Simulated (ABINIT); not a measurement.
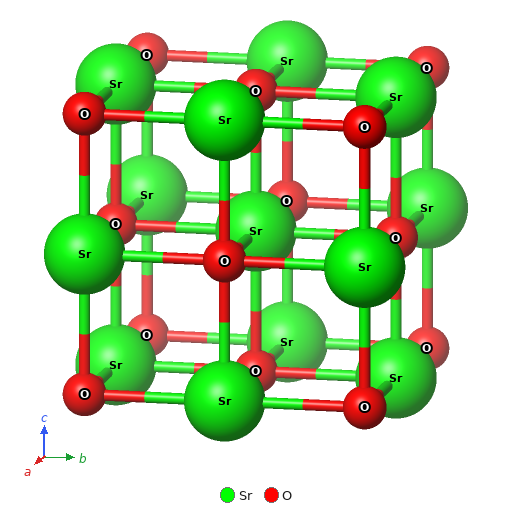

System: SrO, space group Fm-3m (No. 225). The picture shows the conventional cell.

Input of the run:
```
# Datasets: one volume each
ndtset 7
scalecart1 3*0.9795861087
scalecart2 3*0.9864848297
scalecart3 3*0.9932883884
scalecart4 3*1.0000000000
scalecart5 3*1.0066227096
scalecart6 3*1.0131594038
scalecart7 3*1.0196128224

# Pseudopotentials
pp_dirpath "./"
pseudos "Sr.GGA_PBE-dft.xml, O.GGA_PBE-dft.xml"

# Structure
acell 3.6292962651 3.6292962651 3.6292962651 Angstrom
rprim
     0.0000000000     0.7071067812     0.7071067812
     0.7071067812     0.0000000000     0.7071067812
     0.7071067812     0.7071067812     0.0000000000
ntypat 2
znucl 38 8
natom 2
typat 1 2
xred
     0.5000000000     0.5000000000     0.5000000000
     0.0000000000     0.0000000000     0.0000000000

# Plane-wave basis
ecut 19.0
pawecutdg 38.0

# k points
kptopt 1
ngkpt 6 6 6
nshiftk 1
shiftk 0.0 0.0 0.0

# Exchange and correlation
ixc -497498
usekden 1
pawxcdev 0

# Bands and occupations
nband 12
occopt 3
tsmear 0.05 eV

# SCF cycle
nstep 100
tolvrs 1.0e-7

# Output
iomode 3
prtwf 0
prtden 0
prteig 0
prtebands 0
```

Run as:
```bash
mpirun --bind-to none -np 4 abinit run.abi > log 2>&1
```

Computed with ABINIT 10.8.3: plane-wave DFT, no spin polarisation; energies at scaled volumes of the given cell, shape and fractions fixed, counted from the fit's minimum, third-order Birch-Murnaghan fit. Level: r2SCAN.

k mesh 6×6×6; occupations Fermi–Dirac; smearing width 0.05 eV; potentials unnamed-code PAW PBE default generated set, frozen core; wave cutoff 517 eV; program settings ecut fine grid 1034.03 eV.

Predict the energy and pressure against volume. The volume takes the values 15.89, 16.23, 16.56, 16.90, 17.24, 17.58, 17.92 Å³/atom.

A third-order Birch–Murnaghan fit gives V0 = 17.17 Å³/atom, B0 = 93.7 GPa and B′ = 4.4. The energy is 32.05 meV/atom at volume 15.89 Å³/atom and 8.84 meV/atom at 17.92 Å³/atom; the lowest computed point is at volume 17.24 Å³/atom (0.08 meV/atom). The pressure falls from 8.56 GPa at volume 15.89 Å³/atom to −3.68 GPa at 17.92 Å³/atom, and changes sign near 17.16 Å³/atom.

```json
{"volume (Å³/atom)": "15.89", "energy (meV/atom)": "32.05", "pressure (GPa)": "8.56"}
{"volume (Å³/atom)": "16.23", "energy (meV/atom)": "16.71", "pressure (GPa)": "5.93"}
{"volume (Å³/atom)": "16.56", "energy (meV/atom)": "6.61", "pressure (GPa)": "3.58"}
{"volume (Å³/atom)": "16.90", "energy (meV/atom)": "1.23", "pressure (GPa)": "1.46"}
{"volume (Å³/atom)": "17.24", "energy (meV/atom)": "0.08", "pressure (GPa)": "-0.44"}
{"volume (Å³/atom)": "17.58", "energy (meV/atom)": "2.76", "pressure (GPa)": "-2.15"}
{"volume (Å³/atom)": "17.92", "energy (meV/atom)": "8.84", "pressure (GPa)": "-3.68"}
```

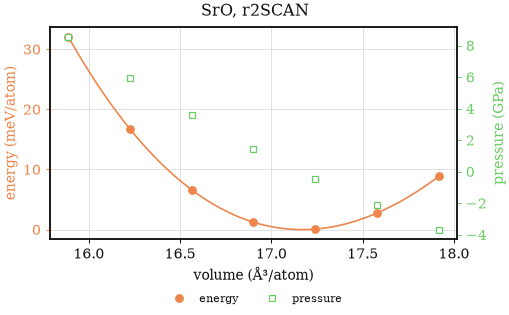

Caveats: pressures at fixed basis lie under the slope of the energies.

The r2SCAN equation of state behind this (2 atoms in its input) took 3.1 min (wall time) on 4 MPI ranks of Arm Neoverse V2. The host was shared, so the time is rough.
